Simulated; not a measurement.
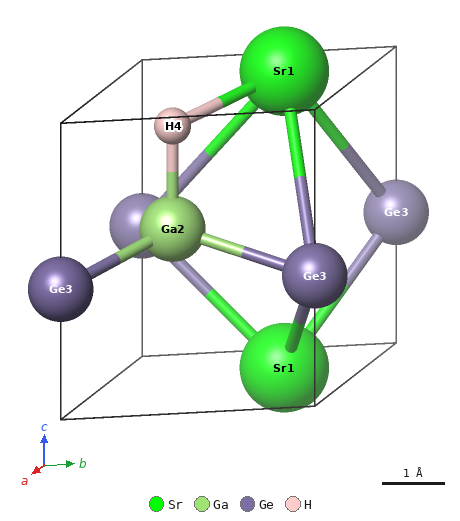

The starting point is solid SrGaGeH (built on the database structure type) at its r2SCAN-relaxed geometry. The picture is a ball-and-stick view of the cell of the calculation, seen slightly off an axis.

Method: DFT, PBE, plane waves, PAW. Set-up: plane-wave cutoff 420 eV; k-point mesh 12 × 12 × 6; occupations fermi dirac; smearing width 0.02 eV; no spin polarisation.

Change: The cell is strained by +1.8 % along [1 2 0] and none across it (volume +1.8 %). The atoms were relaxed with r2SCAN under that strain, and this is a single point on that geometry.

Question: What does the calculation give for the changed structure?

Answer: The energy falls by 1.1 meV per atom. The pressure goes from 1.5 to 0.5 GPa. The principal stresses (compression positive) are 1.1 GPa along a, 0.9 GPa roughly along c, −0.7 GPa roughly along [1 2 0]. The largest force is 0.18 eV/Å, on H4, along +c. The band gap: 0.54 eV before, 0.35 eV after. Near-neighbour distances before and after: Ge–Sr 3.267 → 3.268 to 3.309 Å, Ge–Sr 3.711 → 3.715 to 3.751 Å, Ga–Ge 2.503 → 2.516 to 2.541 Å, H–Sr 2.482 → 2.497 to 2.516 Å. The space group (tolerance 0.01 Å) goes from P3m1 (No. 156) to Cm (No. 8).

The changed structure in the same view:

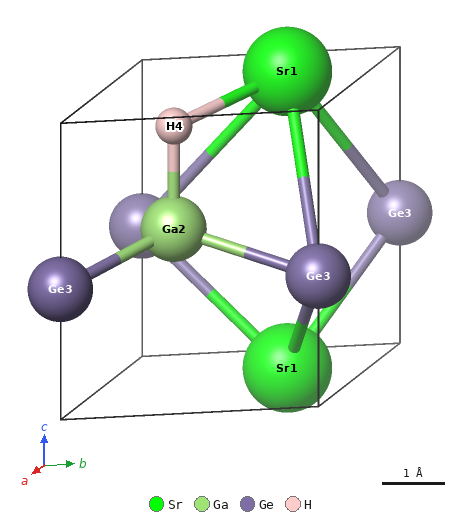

Time and hardware: of two timed runs behind this (PBE single point; inputs of 4 atoms), the shorter took 5.8 s of wall time and the longer 15 s, on 4 threads of Arm Neoverse V2. Launch command: `dft run input.yaml --threads 4 --pin off --max-ram 4608MiB --backend cpu --events-out ev --progress --plain --runs-dir out`. The hosts were shared, so the times are rough. The program was a development build.
